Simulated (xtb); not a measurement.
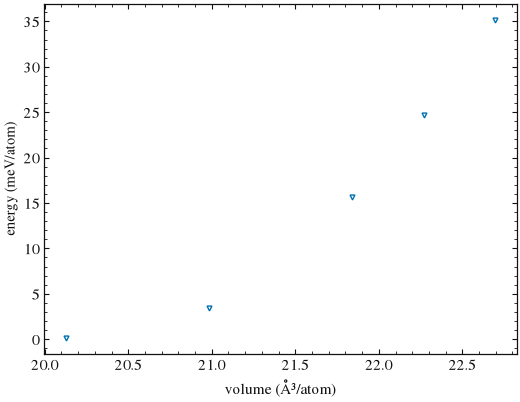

The picture above shows the energy against volume for RbCo₂Se₂, space group I4/mmm (No. 139).

Starting cell:
```xyz
5
Lattice="-1.9587 1.9587 6.9761 1.9587 -1.9587 6.9761 1.9587 1.9587 -6.9761" Properties=species:S:1:pos:R:3 pbc="T T T"
Rb    0.0000    0.0000    0.0000
Se    0.0000    0.0000    9.1515
Se    0.0000    0.0000    4.8008
Co    1.9587    0.0000    3.4881
Co    0.0000    1.9587    3.4881
```

Calculation (xtb 6.7.1): interatomic potential or force field; energies at scaled volumes of the given cell, shape and fractions fixed, counted from the fit's minimum, third-order Birch-Murnaghan fit.

- method: GFN-FF
- potentials: GFN FF

The points at volume 20.55 Å³/atom and 21.41 Å³/atom are left out of the plot. What values does the calculation give there?

```csv
volume (Å³/atom),energy (meV/atom)
20.55,0.55
21.41,8.58
```

Note: periodic GFN-FF energy per atom depends on the supercell; shape and atomic fractions are frozen while scaling, which makes layered, chain and framework solids too stiff.

Timing: the xtb run behind this took 0.32 s of wall time on one thread of Intel Xeon Platinum 8488C (Sapphire Rapids). Launch command: `xtb POSCAR --gfnff --grad`. The host was shared, so the time is rough.
